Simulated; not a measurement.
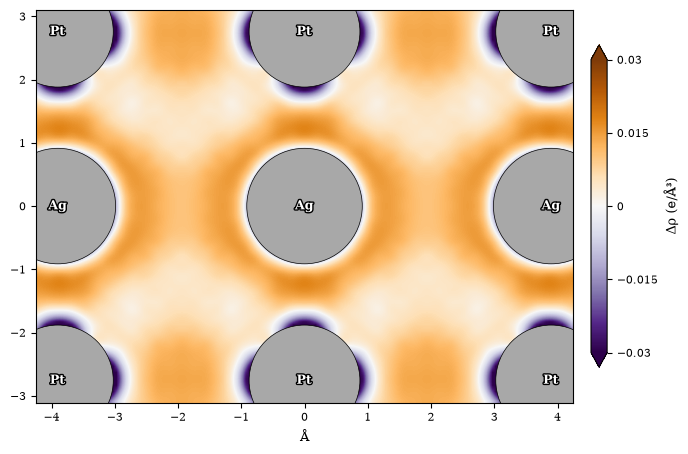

AgPt3. Difference of the valence pseudo-densities of two functionals at the same geometry, on the (110) plane of the calculation cell: PBEsol less r2SCAN0.

Space group Pm-3m.

Both computed with an electronic-structure code (plane waves, PAW), on the same k-point mesh. Grey discs cover the atomic cores.

Question: Where does the change of functional move the electrons?

Answer: Against r2SCAN0, PBEsol gives more density around Ag (+0.011 e/Å³ on average at 1.1 Å from the nucleus), more density in the space between the atoms (+0.009 e/Å³ on average) and a change of +0.016 e/Å³ at the midpoint of Ag–Pt.

Timing: of two timed runs behind this (inputs of 4 atoms), the shorter needed 2.4 s of wall time and the longer 41 s, on 2 threads of Arm Neoverse V2. The hosts were shared, and the program was a development build.
